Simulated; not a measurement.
Given this structure:

```cif
data_structure
_symmetry_space_group_name_H-M 'P 1'
_symmetry_Int_Tables_number 1
_cell_length_a 3.4999
_cell_length_b 3.4999
_cell_length_c 13.7428
_cell_angle_alpha 90.000
_cell_angle_beta 90.000
_cell_angle_gamma 120.000
_cell_volume 145.79
loop_
_atom_site_label
_atom_site_type_symbol
_atom_site_fract_x
_atom_site_fract_y
_atom_site_fract_z
_atom_site_occupancy
Te1 Te 0.33333 0.66667 0.88284 1
Te2 Te 0.66667 0.33333 0.11716 1
Te3 Te 0.66667 0.33333 0.38284 1
Te4 Te 0.33333 0.66667 0.61716 1
W1 W 0.33333 0.66667 0.25000 1
W2 W 0.66667 0.33333 0.75000 1
```

Q: What crystal do these data define?

A: The material is Te$_{2}$W. It takes space group P6_3/mmc (No. 194) on a primitive hexagonal lattice. The structure is of the kind named 2H molybdenite (MoS₂) type. The cell has 6 atoms, namely 4 Te, 2 W. The polyhedra are WTe6 trigonal prisms; they share edges. Te bonds to three W in a trigonal pyramidal arrangement at 2.72 Å. Each W is bonded to six Te in a trigonal prismatic arrangement at 2.72 Å. Some metal-metal contacts may not be counted. The contacts within bonding distance build Te2W layers parallel to (001).

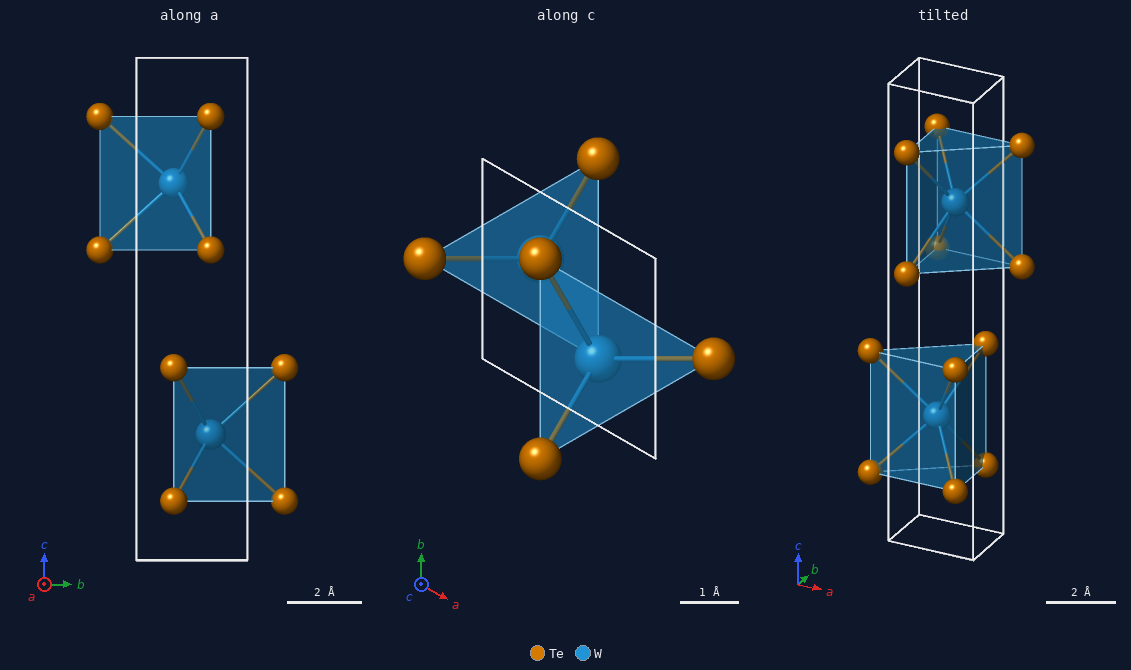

Polyhedral representation of a periodic structure, projected along the a axis, along the c axis and slightly off an axis. One conventional unit cell is framed, with atoms on its boundary repeated. Some neighbours outside the box are added.

Origin of the cell: a structure listed in the Materials Project. Earlier steps of the study may have refined or changed the cell and positions. It was run through an electronic-structure code as a DFT input.

Run time: a run of the calculation behind this (6 atoms in its input) needed 12 s (wall time) on 4 threads of AMD EPYC 7R43 (Zen 3), with a peak memory of 0.67 GiB. The command was `dft run input.yaml --threads 4 --pin off --max-ram 10240MiB --backend cpu --events-out ev --progress --plain --runs-dir out`. The host was shared with other jobs. The program was a development build.
